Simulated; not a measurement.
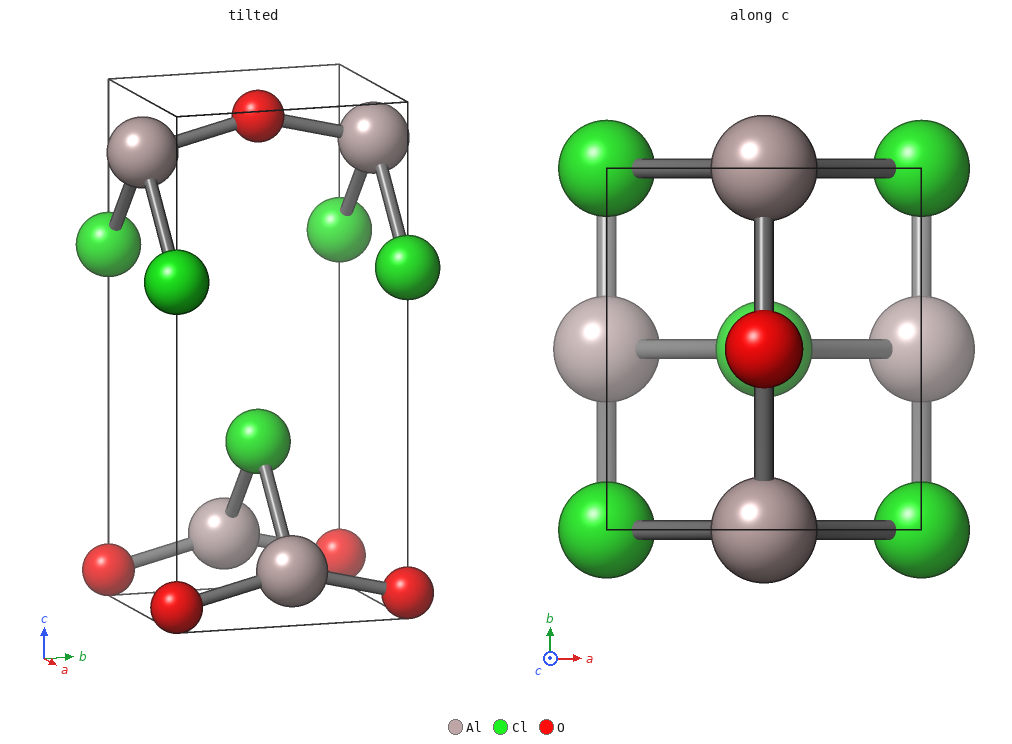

An orthographic ball-and-stick view of the structure, slightly off an axis and along the c axis. The conventional unit cell is outlined; an atom on or near a face, edge or corner is repeated at each equivalent position.

The lattice constants are a = 3.14 Å, b = 3.61 Å, c = 7.78 Å, α = 90.00°, β = 90.00°, γ = 90.00°.

Pairs joined by sticks: Al–Cl up to 2.89 Å, Al–O up to 2.34 Å (cut-off distances).

Q: Find the formula by counting the atoms in the cell.

A: AlClO. The cell holds 2 Al, 2 Cl, 2 O, counting shared atoms by their share.

Q: Identify the space group.

A: Pmmn (No. 59), with Al on 2b, Cl on 2a and O on 2a.

Q: In how many dimensions do the bonds extend?

A: The contacts within bonding distance build AlClO layers parallel to (001).

Origin of the cell: a structure as deposited in the Crystallography Open Database. Earlier steps of the study may have refined or changed the cell and positions. It went into a calculation with the program.

Run time: the PBE0 single point behind this (6 atoms in its input) took 34 s of wall time on one NVIDIA H100 GPU, with 2 threads of AMD EPYC 7R13 (Zen 3). The host was shared with other jobs. The program was a development build.
